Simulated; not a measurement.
```
CELL_PARAMETERS angstrom
4.07610 0.00000 0.00000
0.00000 4.07610 0.00000
0.00000 0.00000 3.99458
ATOMIC_POSITIONS crystal
Y 0.00000 0.00000 0.00000
Pt 0.00000 0.50000 0.50000
Pt 0.50000 0.00000 0.50000
Pt 0.50000 0.50000 0.00000
```

Space group P4/mmm; changed on purpose from its base cell (zz strain of -2 %, PAW files); computed pressure about 2 GPa in this cell; computed without spin polarisation.

These are results of DFT, PBEsol, PAW with the program's default frozen-core files, scalar-relativistic, not measurements.

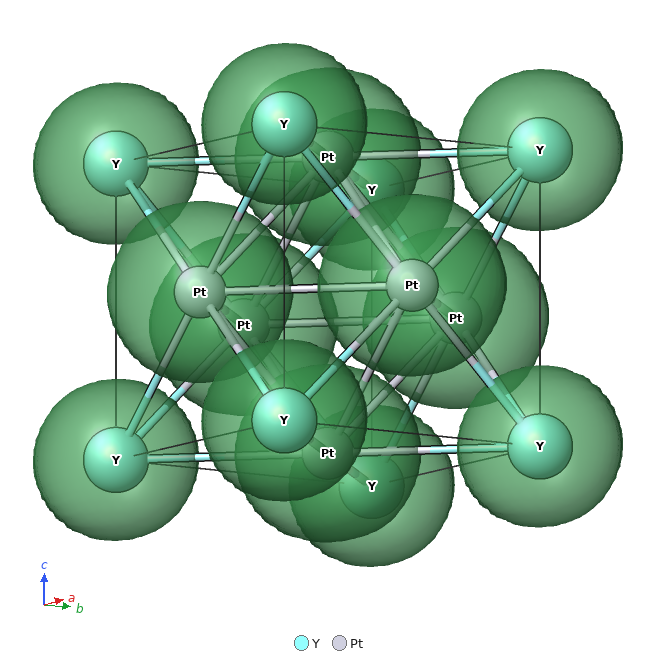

YPt3. Isosurface of the valence pseudo-density at 0.4 e/Å³ (green), seen at an oblique angle. Sticks mark near contacts.

Core electrons are frozen (PAW), and the valence fields are smoothed inside the atomic spheres.

> Which contacts does the surface bridge?

At this value the density breaks into separate islands; it holds about 85 % of the electrons treated as valence (semicore included). It bridges none of the near contacts. It is pinched off along the sampled Y–Pt (2.85 Å) and Pt–Pt (2.85 Å) contacts. On the grid the lowest density along these lines, outside the cores, is 0.26 e/Å³ (Y–Pt, 2.85 Å) and 0.35 e/Å³ (Pt–Pt, 2.85 Å).

Cost: the run behind this (4 atoms in its input) took 7 s (wall time) on one thread of Intel Xeon 6975P-C (Granite Rapids), with a peak memory of 0.56 GiB. The command was `dft run input.yaml --threads 1 --pin off --max-ram 4096MiB --backend cpu --events-out ev --progress --plain --runs-dir out`. The host was shared, and the program was a development build.
